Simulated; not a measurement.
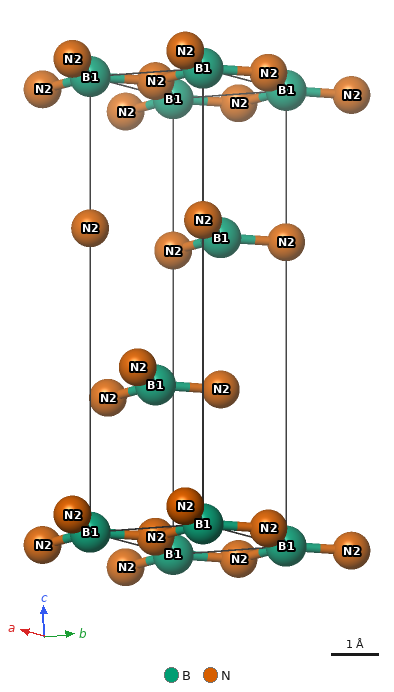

Reference structure: a symmetric starting cell of BN. The picture is a ball-and-stick view of the conventional cell (3 times the calculation's cell), seen from a free direction. Lengths and directions refer to the drawn axes.

Computed with an electronic-structure code, DFT PBE, scalar-relativistic, plane waves, PAW. Set-up: plane-wave cutoff 420 eV; k-point mesh 12 × 12 × 12; occupations gaussian; smearing width 0.02 eV; no spin polarisation.

Change: The cell is strained by −4.3 % along c and −1.3 % across it (volume −6.7 %) and atoms are displaced by 0.03 Å relative to the cell: B1 0.03 Å along +c, N2 0.03 Å along −c. No relaxation follows. The starting cell wasn't computed here and needn't be at equilibrium, so pressure and forces aren't due to the change alone.

**What is the effect?**

The pressure is 14.2 GPa (not all of it need come from the change, since the unchanged cell can be under pressure at this level too). The principal stresses (compression positive) are 3.8 GPa along c and 19.5 GPa across it. The largest forces, 0.71 eV/Å, act on B1 and N2; on B1 it points along −c. Among the bonded contacts that change: B–N 1.445 → 1.427 Å. The space group stays R3m (No. 160).

Drawn alike, the variant:

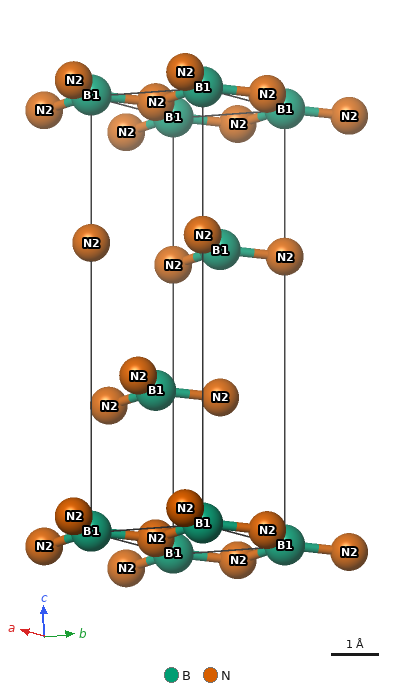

Time and hardware: the PBE single point behind this (2 atoms in its input) took 10 s (wall time) on one thread (processor not recorded). The command was `dft run input.yaml --threads 1 --pin off --max-ram 1331MiB --backend cpu --events-out ev --progress --plain --runs-dir out`. The program was a development build.
